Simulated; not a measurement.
Consider HfS.

Input

```
crystal:
  lattice:
    - [3.3985585957, 0.0, 0.0]
    - [-1.6992792979, 2.9432380802, 0.0]
    - [0.0, 0.0, 3.4511814105]
  atoms:
    - { symbol: Hf, position: [0.0, 0.0, 0.0] }
    - { symbol: S, position: [0.6666666667, 0.3333333333, 0.5] }
basis:
  ecutwfc: 420
kpoints:
  mp_grid: { grid: [12, 12, 10] }
hamiltonian:
  xc: pbe
scf:
  occupations: { method: gaussian, width: 0.1 }
output:
  forces: true
  stress: true
  eigenvalues: true
  write_density: true
  write_potential: true
  elf: true
  volumetric_format: npy
```

Launched as:

```sh
dft run input.yaml --threads 1 --pin off --max-ram 2560MiB --backend cpu --events-out ev --progress --plain --runs-dir out
```

Below, planes, directions and counts refer to the conventional cell (a = 3.40 Å, b = 3.40 Å, c = 3.45 Å, α = 90.00°, β = 90.00°, γ = 120.00°).

Space group P-6m2; a cell that goes back to a database of computed crystals (as listed there, or changed since), not necessarily the ambient phase.

Level of theory: DFT PBE, scalar-relativistic, plane waves, PAW.

Predict the valence pseudo-density and electron localisation function between the atoms.

Hf–S (2.61 Å): ρ at the midpoint is about 0.36 e/Å³; the ELF peaks at about 0.85 in the valence shell of S, 0.8 Å from its nucleus, and is about 0.30 at the midpoint: no shared electron pair shows on this line.
The ELF has a maximum of about 0.80 in the space between the atoms, on no atom or two-centre bond.

Metal or insulator at this level of theory?

It is metallic or semimetallic at this level of theory: no gap opens.

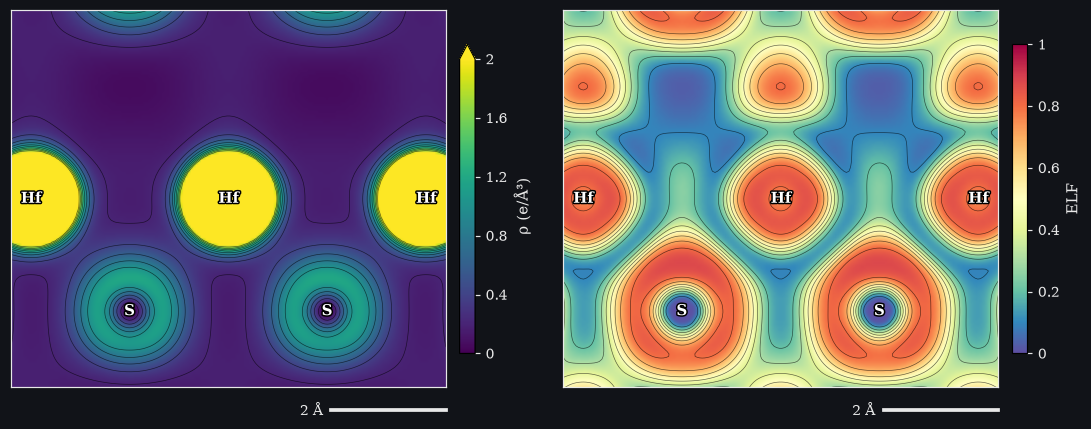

Computed valence pseudo-density and electron localisation function on the (110) plane of the conventional cell, in this order. 

The density is the valence pseudo-density of a PAW calculation; it isn't the true density close to the nuclei.

Timing: a run of the PBE single point behind this (2 atoms in its input) took 26 s of wall time on one thread of Intel Xeon at 2.5 GHz (Skylake/Cascade Lake), with a peak memory of 0.4 GiB. The host was shared, so the time is rough. The program was a development build.
